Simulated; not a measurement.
A series of calculations on Cu$_{3}$Pd

Part 1: Vibrations

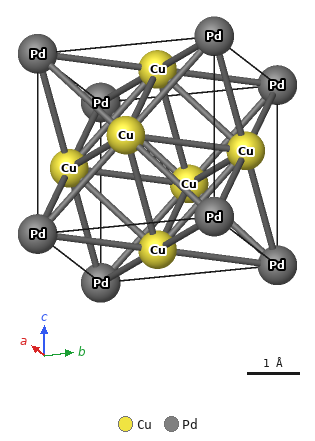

Phonons of a crystal of Cu3Pd, at the zone centre. Style: ball-and-stick. Shown: the cell of the calculation, from a free direction.

The calculation used DFT LDA, scalar-relativistic, plane waves, PAW. (plane-wave cutoff 420 eV; k-point mesh 12 × 12 × 12; occupations fermi dirac; smearing width 0.15 eV; no spin polarisation)

The frequencies depend somewhat on the k-mesh and the smearing.

Q: List the optical modes.

A: The calculation's cell holds 4 atoms, so there are 9 optical modes, in 3 levels. The optical modes span 2T₁u + T₂u. No level is unstable.

```
level  symmetry  frequency (cm⁻¹)         activity
    1       T₁u               155  infrared-active
    2       T₂u               190           silent
    3       T₁u               260  infrared-active
```

In this calculation the crystal has no gap, so free carriers would screen its infrared response.

The displacement patterns (one member of each degenerate set):

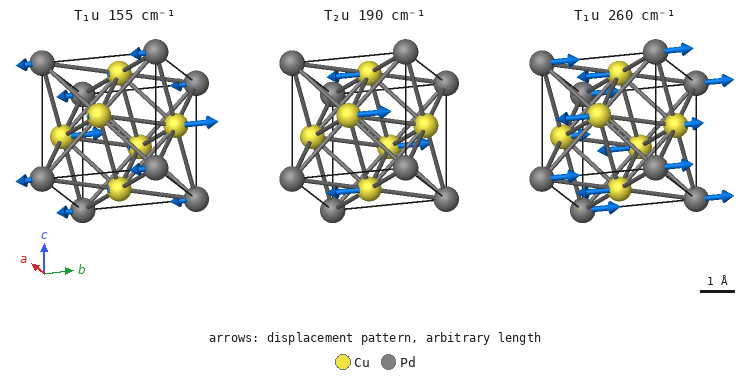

Part 2: Vibrations

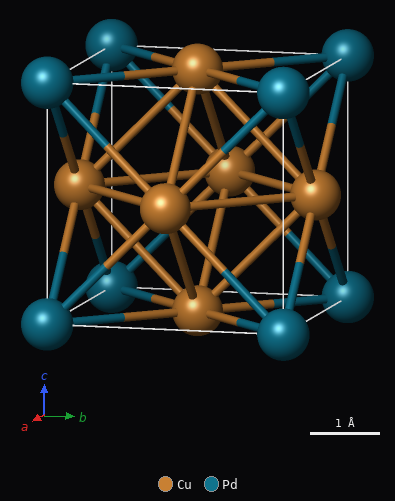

Phonons of a crystal of Cu$_{3}$Pd relaxed at 8 GPa, space group Pm-3m (No. 221), at the zone centre. Style: ball-and-stick. Shown: the cell of the calculation, slightly off an axis.

Theory: DFT LDA, scalar-relativistic, plane waves, PAW. (plane-wave cutoff 420 eV; k-point mesh 12 × 12 × 12; occupations fermi dirac; smearing width 0.15 eV; target pressure 8 GPa; no spin polarisation)

The frequencies depend somewhat on the k-mesh and the smearing.

### Which optical modes does it have, at what frequencies, and is it stable there?

The calculation's cell holds 4 atoms, so there are 9 optical modes, in 3 levels. The optical modes span 2T₁u + T₂u. No level is unstable.

```json
{"level": "1", "symmetry": "T₁u", "frequency (cm⁻¹)": "167", "activity": "infrared-active"}
{"level": "2", "symmetry": "T₂u", "frequency (cm⁻¹)": "205", "activity": "silent"}
{"level": "3", "symmetry": "T₁u", "frequency (cm⁻¹)": "283", "activity": "infrared-active"}
```

In this calculation the crystal has no gap, so free carriers would screen its infrared response.

The modes drawn as arrows (one member of each degenerate set):

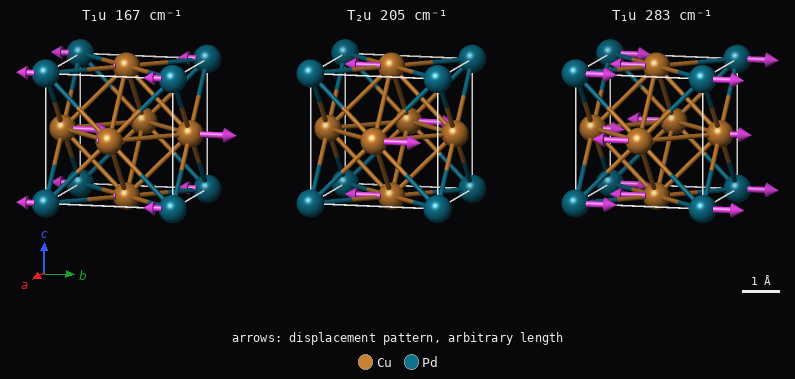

Part 3: One mode

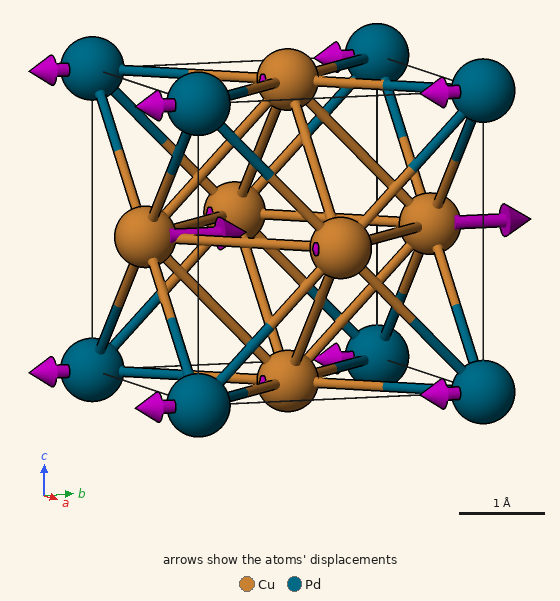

One vibrational mode of crystalline Cu3Pd at 0.98 times its rest volume at the zone centre. The purple arrows give the relative displacements of the atoms. A ball-and-stick model of the cell of the calculation, seen slightly off an axis.

Level of theory: DFT LDA, scalar-relativistic, plane waves, PAW. (plane-wave cutoff 420 eV; k-point mesh 12 × 12 × 12; occupations fermi dirac; smearing width 0.15 eV; no spin polarisation)

The frequencies depend somewhat on the k-mesh and the smearing.

Describe the mode and give its frequency.

This is the T₁u mode (triply degenerate; one member of the set is drawn) at 20.0 meV, the lowest optical level, infrared-active by symmetry. All motion is along b; the kinetic energy is shared as Cu 70 %, Pd 30 %. In this calculation the crystal has no gap, so free carriers would screen its infrared response.

Part 4: Softest mode

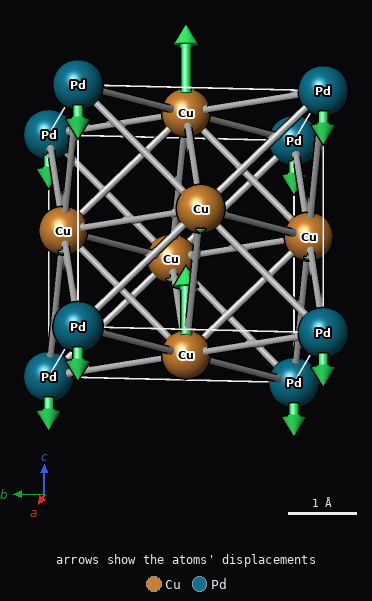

The lowest optical mode of a crystal of Cu3Pd at 1.02 times its rest volume, space group Pm-3m (No. 221), at the zone centre. The green arrows are the displacements of the atoms (eigenvector over the root of the mass), of arbitrary overall length and sign. A ball-and-stick model of the cell of the calculation, seen from a free direction.

Theory: DFT LDA, scalar-relativistic, plane waves, PAW.

The input:
```yaml
crystal:
  lattice:
    - [3.6366637805, 0.0, 0.0]
    - [0.0, 3.6366637805, 0.0]
    - [0.0, 0.0, 3.6366637805]
  atoms:
    - { symbol: Cu, position: [0.0, 0.5, 0.5] }
    - { symbol: Cu, position: [0.5, 0.0, 0.5] }
    - { symbol: Cu, position: [0.5, 0.5, 0.0] }
    - { symbol: Pd, position: [0.0, 0.0, 0.0] }
basis:
  ecutwfc: 420
kpoints:
  mp_grid: { grid: [12, 12, 12] }
hamiltonian:
  xc: lda
scf:
  occupations: { method: fermi_dirac, width: 0.15 }
output:
  eigenvalues: true
phonons:
  method: dfpt
  eigenvectors: true
```

Command:
```bash
dft run input.yaml --threads 1 --pin off --max-ram 3072MiB --backend cpu --events-out ev --progress --plain --runs-dir out
```

The frequencies depend somewhat on the k-mesh and the smearing.

Q: Is this crystal at a minimum with respect to the drawn distortion?

A: Yes: this softest mode has a real frequency, and so have all others here. That speaks for this wave vector alone: the rest of the zone isn't judged here. This is the T₁u mode (triply degenerate; one member of the set is drawn) at 149 cm⁻¹, the lowest optical level, infrared-active by symmetry. All motion is along c; the kinetic energy is shared as Cu 71 %, Pd 29 %. In this calculation the crystal has no gap, so free carriers would screen its infrared response.

Cost: 4 timed runs behind this (LDA phonon) took 5.1 to 6.6 min of wall time each, on one thread of Arm Neoverse V1 or Arm Neoverse V2. The hosts were shared, so the times are rough. The program was a development build.
